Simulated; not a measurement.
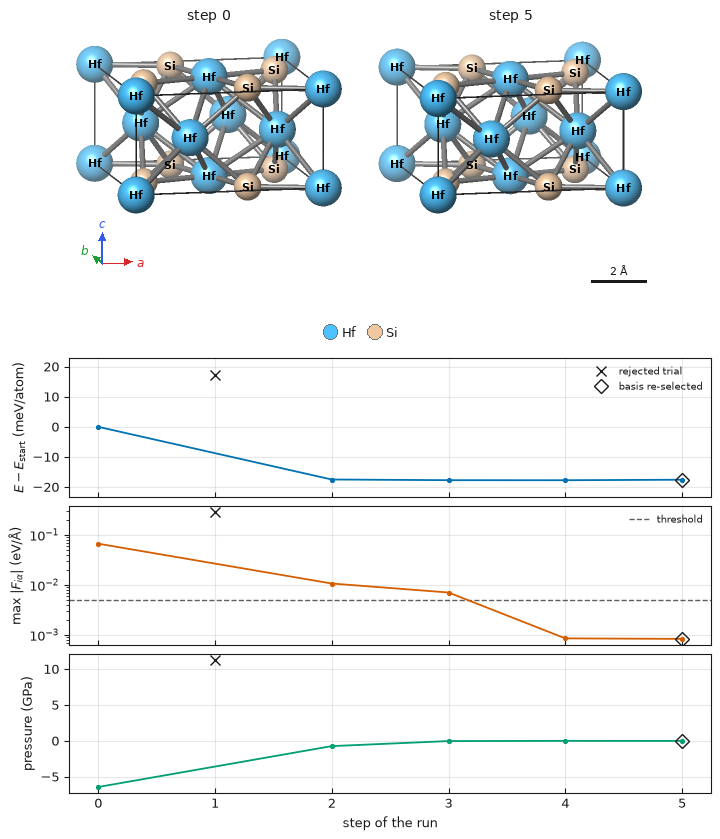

First and last geometry of a relaxation of a crystal of Hf3Si2 (set up in P4/mbm), with the history of the run. Style: ball-and-stick. Shown: the cell of the calculation, slightly off an axis.

Theory: DFT LDA, scalar-relativistic, plane waves, PAW.

Input file:
```yaml
crystal:
  lattice:
    - [6.98985191, 0.0, 0.0]
    - [0.0, 6.98985191, 0.0]
    - [0.0, 0.0, 3.66328402]
  atoms:
    - { symbol: Hf, position: [0.67322933, 0.82677067, 0.5] }
    - { symbol: Hf, position: [0.82677067, 0.32677067, 0.5] }
    - { symbol: Hf, position: [0.32677067, 0.17322933, 0.5] }
    - { symbol: Hf, position: [0.17322933, 0.67322933, 0.5] }
    - { symbol: Hf, position: [0.5, 0.5, 0.0] }
    - { symbol: Hf, position: [0.0, 0.0, 0.0] }
    - { symbol: Si, position: [0.62360275, 0.12360275, 0.0] }
    - { symbol: Si, position: [0.87639725, 0.62360275, 0.0] }
    - { symbol: Si, position: [0.12360275, 0.37639725, 0.0] }
    - { symbol: Si, position: [0.37639725, 0.87639725, 0.0] }
basis:
  ecutwfc: 420
kpoints:
  mp_grid: { grid: [6, 6, 10] }
hamiltonian:
  xc: lda
scf:
  occupations: { method: gaussian, width: 0.1 }
output:
  forces: true
  stress: true
  eigenvalues: true
  write_density: true
  write_potential: true
  elf: true
  volumetric_format: npy
relax:
  adjacent_minimum: "off"
  f_tol: 0.005
  max_steps: 80
  cell: { stress_tol: 0.05 }
```

Launched with:
```bash
dft run input.yaml --threads 4 --pin off --max-ram 12288MiB --backend cpu --events-out ev --progress --plain --runs-dir out
```

What do the curves and the structures tell?

Answer. It converged. The largest moves relative to the cell, 0.010 Å, are those of Hf1, Hf2, Hf3 and Hf4. Hf4 goes along [1 1 0]. Si stays in place. Cell: a = b 6.990 → 6.923 Å (−1.0 %), c 3.663 → 3.569 Å (−2.6 %). Volume −4.4 %. Some distances before and after: Hf1–Si8 2.718 → 2.664 Å, Hf1–Hf5 3.168 → 3.118 Å, Hf1–Si10 2.789 → 2.750 Å, Hf5–Si10 2.769 → 2.742 Å. The space group stays P4/mbm (No. 127). The energy falls by 17.6 meV per atom in 3 accepted moves (5 points after the start). Largest force component: 0.067 eV/Å at the start, 0.00083 eV/Å at the end. The pressure goes from −6.43 to −0.01 GPa. The line search rejected the trial step at point 1 of the run, counted from 0. The SCF was repeated once at an unchanged geometry on a basis and grid sized afresh for the cell, which shifted the energy by 0.2 meV per atom at most.

```csv
step,"E − E(0), meV/atom","largest force component, eV/Å","pressure, GPa","volume, Å³/atom",note
0,0.00,0.0670,-6.43,17.898,
1,17.34,0.2860,11.22,16.086,rejected
2,-17.50,0.0107,-0.73,17.187,
3,-17.73,0.0071,-0.03,17.105,
4,-17.74,0.0009,0.00,17.104,
5,-17.58,0.0008,-0.01,17.104,"same geometry, new basis"
```

Timing: a run of the LDA cell relaxation behind this (10 atoms in its input) took 3.2 min of wall time on 4 threads of Intel Xeon at 2.7 GHz, with a peak memory of 1.3 GiB. The host was shared, so the time is rough. The program was a development build.
